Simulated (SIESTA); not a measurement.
## MgZn2O3: 7 runs along one coordinate

System: MgZn2O3 (P-3m1, 6 atoms in the cell).
Method: Kohn-Sham DFT of a periodic cell, PBEsol, PseudoDojo 0.4 standard, converted to PSML, no spin polarisation (SIESTA 5.4.2).

The 7 runs differ only in the geometry, by an even scaling of the cell at fixed fractional positions. The structure derives from a Materials Project entry.

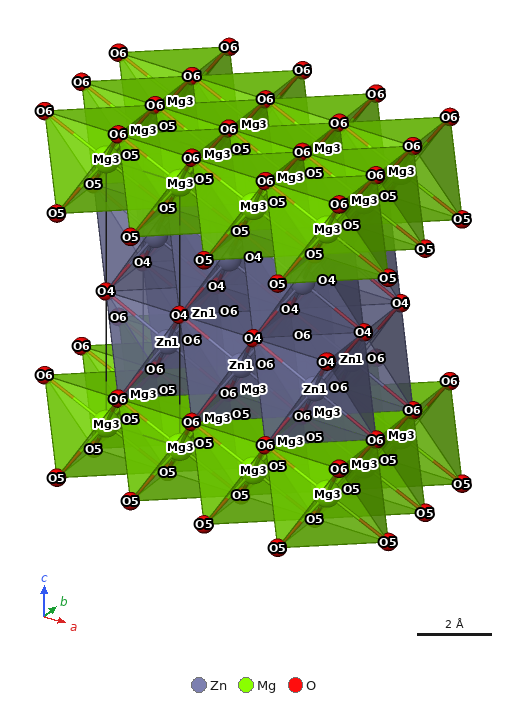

Figure 1. The structure of run 4 (polyhedral view of the cell of the calculation, repeated 3 × 2 × 1, seen slightly off an axis; polyhedra are completed across the faces of the cell; atoms are numbered from 1 in the order of the input). An atom can appear more than once, as a periodic image.

### Input of run 4
```
SystemName                      MgZn2O3
SystemLabel                     MgZn2O3
NumberOfSpecies                 3
NumberOfAtoms                   6
%block ChemicalSpeciesLabel
  1  30 Zn
  2  12 Mg
  3   8 O
%endblock ChemicalSpeciesLabel

LatticeConstant                 1.0 Ang
%block LatticeVectors
     3.0525990062     0.0000000000     0.0000000000
    -1.5262995031     2.6436282869     0.0000000000
     0.0000000000     0.0000000000     7.4520430000
%endblock LatticeVectors
AtomicCoordinatesFormat         Fractional
%block AtomicCoordinatesAndAtomicSpecies
     0.6666666667     0.3333333333     0.3315840000  1  Zn
     0.3333333333     0.6666666667     0.6684160000  1  Zn
     0.0000000000     0.0000000000     0.0000000000  2  Mg
     0.0000000000     0.0000000000     0.5000000000  3  O
     0.6666666667     0.3333333333     0.8393000000  3  O
     0.3333333333     0.6666666667     0.1607000000  3  O
%endblock AtomicCoordinatesAndAtomicSpecies

%block kgrid.MonkhorstPack
   10   0   0  0.0
    0  10   0  0.0
    0   0   4  0.0
%endblock kgrid.MonkhorstPack
XC.Functional                   GGA
XC.Authors                      PBEsol
PAO.BasisSize                   DZP
PAO.EnergyShift                 0.003 Ry
Mesh.Cutoff                     800 Ry
OccupationFunction              FD
ElectronicTemperature           0.05 eV
MaxSCFIterations                120
SCF.MustConverge                false
SCF.Mixer.Method                Pulay
SCF.Mixer.Weight                0.25
SCF.Mixer.History               8
SCF.DM.Tolerance                5.0e-05
SCF.H.Tolerance                 1.0e-03 eV
WriteForces                     true
Charge.Mulliken                 end
%block PAO.Basis
  Zn 5
  n=3 0 2
    2.276 0.000
  n=4 0 2
    6.317 0.000
  n=3 1 2
    2.537 0.000
  n=4 1 1
    6.317
  n=3 2 2
    4.164 0.000
  Mg 4
  n=2 0 2
    2.604 0.000
  n=3 0 2
    8.229 0.000
  n=2 1 2
    2.943 0.000
  n=3 1 1
    8.229
%endblock PAO.Basis
```

Command:
```bash
siesta < MgZn2O3.fdf > MgZn2O3.out 2>&1
```

Run 6 differs from it as follows:
```diff
-     3.0525990062     0.0000000000     0.0000000000
-    -1.5262995031     2.6436282869     0.0000000000
-     0.0000000000     0.0000000000     7.4520430000
+     3.0927693892     0.0000000000     0.0000000000
+    -1.5463846946     2.6784168591     0.0000000000
+     0.0000000000     0.0000000000     7.5501074431
```

### Results, with one run withheld

```tsv
run	volume per atom (Å³)	free energy per atom, from the lowest run given (meV)	pressure (GPa)	gap on the mesh (eV)
1	9.422	3.28	4.50	2.09
2	9.622	0.00	0.82	1.97
3	9.822	1.12	−2.68	1.86
4	10.023	6.77	−6.16	1.75
5	10.223	16.28	−9.01	1.65
6	10.424	?	?	?
7	10.624	45.18	−13.95	1.45
```

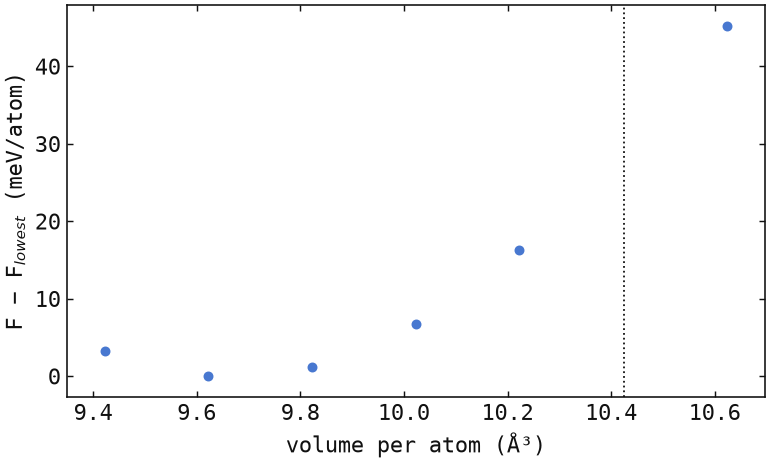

Figure 2. Free energy per atom of the runs given; the dotted line marks run 6.

Estimate the energy of run 6 from the others.

A cubic polynomial in V^(−2/3) (the Birch–Murnaghan form), fitted to the 6 runs given, misses them by at most 0.10 meV per atom. With x = V^(−2/3) − 0.21627 Å⁻², it reads F = 4.0797 − 2067.5 x + 2.4943e+05 x² + 10347 x³ (meV per atom). At run 6 it gives 29.17 meV per atom, and the run itself gives 29.17. The slope of the fit gives a pressure −dF/dV of −11.62 GPa there, and the run prints −11.54 GPa. The two needn't agree exactly: the fit is approximate, and the printed stress carries an error of its own. The fit has its minimum at 9.664 Å³ per atom, where V d²F/dV² gives 179 GPa. Cell shape and fractional positions are held, so this is the stiffness under even scaling; the relaxed bulk modulus wasn't computed. The gap on the mesh goes, without turning, from 2.09 eV in run 1 to 1.45 eV in run 7; run 6 has 1.55 eV. These are gaps of this functional on this mesh, which can miss the band edges; they aren't the measured gap.

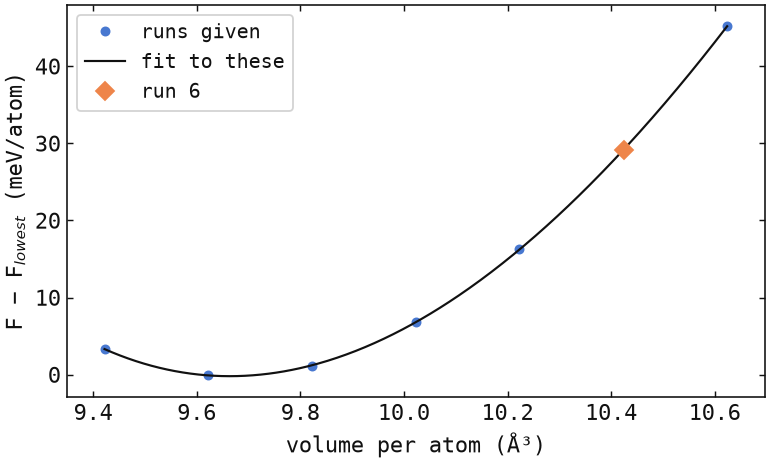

Figure 3. The fit and the withheld run.

### Some lines of the output (run 6)
```
[...]
outcell: Cell volume (Ang**3)        :     62.5430
stepf: Fermi-Dirac step function
siesta: Etot    =    -14301.437003
siesta: FreeEng =    -14301.468723
        iscf     Eharris(eV)        E_KS(eV)     FreeEng(eV)     dDmax    Ef(eV) dHmax(eV)
siesta: E_KS(eV) =           -14331.5864
siesta: E_KS - E_eggbox =    -14331.5864
siesta: Etot    =    -14331.586444
siesta: FreeEng =    -14331.586444
siesta:         Fermi =      -4.484670
siesta: Cell volume =         62.543019 Ang**3
    Orbital volume contribution        =           2.955277 eV
```

Notes: Points of doubt noted for this run: mulliken charges of long orbitals; valence orbitals made in semicore potential. With a small basis of atomic orbitals these values can differ much from converged plane-wave results.

Timing: 7 timed runs behind this (PBEsol single point; inputs of 6 atoms) needed 72 to 84 s of wall time each (median 76 s), on one thread of Arm Neoverse V2. The hosts were shared, so the times are rough.
